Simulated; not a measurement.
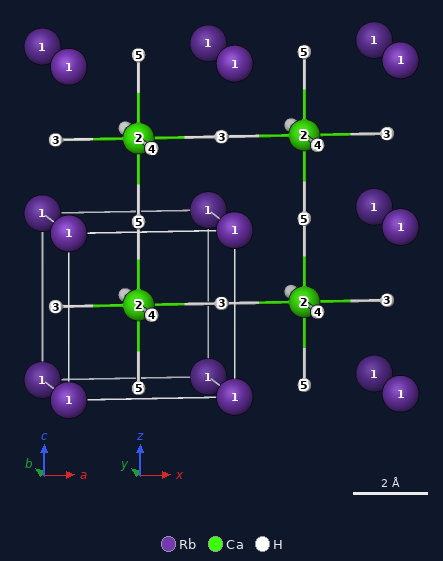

Solid RbCaH3 (Pm-3m): the ratio of the cell's length along z to its lengths across, counted as 1 for the reference, is changed at fixed volume (a tetragonal or Bain path), with the atoms kept at their fractional coordinates. x, y and z are the Cartesian axes of the input. The picture shows the reference cell. A ball-and-stick model of the cell of the calculation, repeated 2 × 1 × 2 with one cell outlined, seen along the b axis, with a slight tilt.

Level of theory: DFT LDA, scalar-relativistic, plane waves, PAW. Settings: plane-wave cutoff 420 eV; k-point mesh 6 × 6 × 6; occupations gaussian; smearing width 0.05 eV; no spin polarisation. Energies (free energies at the smearing named) are counted from the cell as listed in its source, which wasn't relaxed.

```
CELL_PARAMETERS angstrom
4.54700 0.00000 0.00000
0.00000 4.54700 0.00000
0.00000 0.00000 4.54700
ATOMIC_POSITIONS crystal
Rb 0.00000 0.00000 0.00000
Ca 0.50000 0.50000 0.50000
H 0.00000 0.50000 0.50000
H 0.50000 0.00000 0.50000
H 0.50000 0.50000 0.00000
```

What energies does the calculation give (the relative ratio: 0.650, 0.707, 0.780, 0.850, 0.920, 0.960, 1.000, 1.050, 1.100, 1.200, 1.300, 1.414, 1.500)?

Answer.
| axial ratio over its reference value | energy change (meV/atom) |
| --- | --- |
| 0.650 | 412 |
| 0.707 | 243 |
| 0.780 | 113 |
| 0.850 | 45 |
| 0.920 | 11 |
| 0.960 | 3 |
| 1.000 | 0 |
| 1.050 | 3 |
| 1.100 | 13 |
| 1.200 | 45 |
| 1.300 | 89 |
| 1.414 | 151 |
| 1.500 | 204 |

Of the computed points the lowest is at the relative ratio 1.00, 0 meV/atom. The unrelaxed reference is under a pressure of −2.4 GPa. The distortion takes the space group from Pm-3m to P4/mmm. At the relative ratio 1.50 the cell of the drawing goes a 4.547 → 3.972 Å, b 4.547 → 3.972 Å, c 4.547 → 5.958 Å.

As a plot:

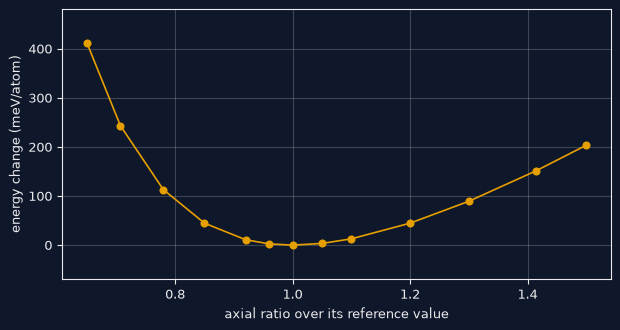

Cost: 13 of the runs behind this (LDA single point; inputs of 5 atoms) took 2.8 to 7.4 s of wall time each (median 5.3 s), on one thread of Arm Neoverse N1. Launch command: `dft run input.yaml --threads 1 --pin off --max-ram 2560MiB --backend cpu --events-out ev --progress --plain --runs-dir out`. The hosts were shared, so the times are rough. The program was a development build.
